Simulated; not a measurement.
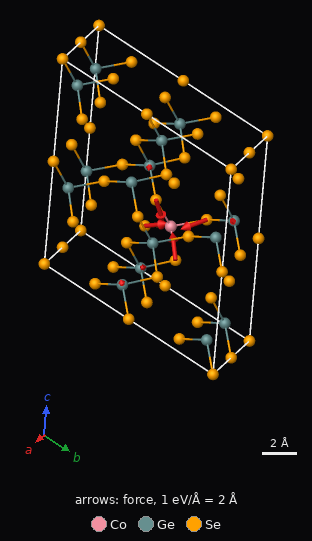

Starting geometry of a defect cell of composition CoGe$_{15}$Se$_{32}$ with the computed forces as red arrows. Style: ball-and-stick. Shown: the cell of the calculation (origin shifted), slightly off an axis.

Case: Co on a Ge site (a), charge +0, atoms relaxed at the host's cell.

Method: DFT PBE, scalar-relativistic, plane waves, PAW. (plane-wave cutoff 420 eV; k-point mesh 2 × 2 × 2; occupations gaussian; smearing width 0.01 eV; collinear spin; atoms relaxed in a fixed cell; force threshold 0.025 eV/Å; at most 45 steps)

Question: Is this structure relaxed? If not, where do the atoms go?

Answer: It isn't relaxed: the largest force vector, on Se atoms, is 0.93 eV/Å. The final displacements follow the starting forces only in part (cosine between the two patterns 0.64). The largest moves, 0.18 Å, are those of Se atoms. By element the largest moves are Se 0.18 Å, Ge 0.08 Å. Co stays in place. The cell doesn't change. Some distances before and after: Co–Se 2.402 → 2.280 Å, Ge–Se 2.402 → 2.413 Å. Among the angles between lasting bonds that change: Se–Co–Se 119.3° → 125.6°, Se–Ge–Se 104.8° → 108.6°, Se–Co–Se 104.8° → 102.0°. After 4 geometry steps the energy has fallen by 0.310 eV per cell of the calculation. Largest force component: 0.57 eV/Å at the start, 0.0045 eV/Å at the end.

The PBE relaxation behind this (48 atoms in its input) needed 4.8 min (wall time) on 4 threads of AMD EPYC 9R45 (Zen 5), with a peak memory of 7.3 GiB. Launch command: `dft run input.yaml --threads 4 --pin off --max-ram 10240MiB --backend cpu --events-out ev --progress --plain --runs-dir out`. The machine was shared, and the program was a development build.
